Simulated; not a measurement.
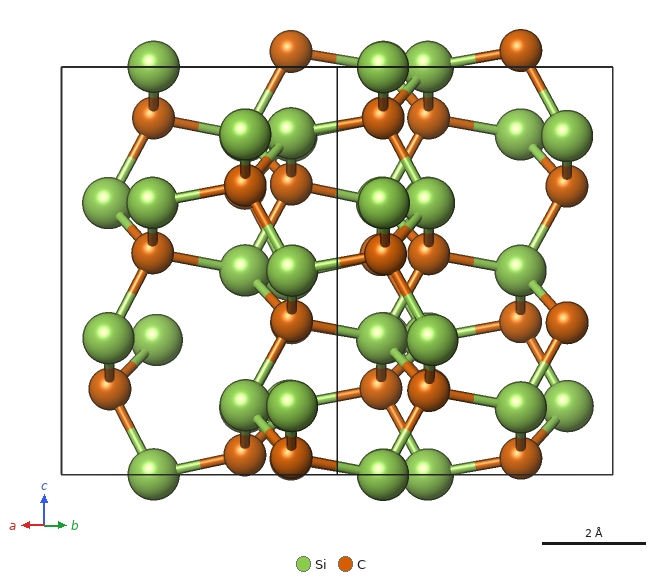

An orthographic ball-and-stick view of the structure, along [110]. One simulation cell is framed, with atoms on its boundary repeated.

Lattice: a = 8.00 Å, b = 8.00 Å, c = 8.00 Å, α = 84.05°, β = 84.05°, γ = 84.05°.

The composition is Si24C23.

Which Bravais lattice does it have?

Answer. Rhombohedral (trigonal R) lattice; the crystal system is trigonal.

To which atoms is each C bonded?

Answer. Each C has four Si in a tetrahedral arrangement at about 1.9 Å.

Describe the connectivity.

Answer. The bonds build a three-dimensional framework.

The structure was taken from a structure listed in the Materials Project, repeated into a supercell with a point defect put in. The atoms were relaxed in a fixed cell with DFT PBE, scalar-relativistic, plane waves, PAW.

Time and hardware: the PBE relaxation behind this (47 atoms in its input) took 8.5 s of wall time on 4 threads of AMD EPYC 9R45 (Zen 5), with a peak memory of 1.7 GiB. The host was shared, so the time is rough. The program was a development build.
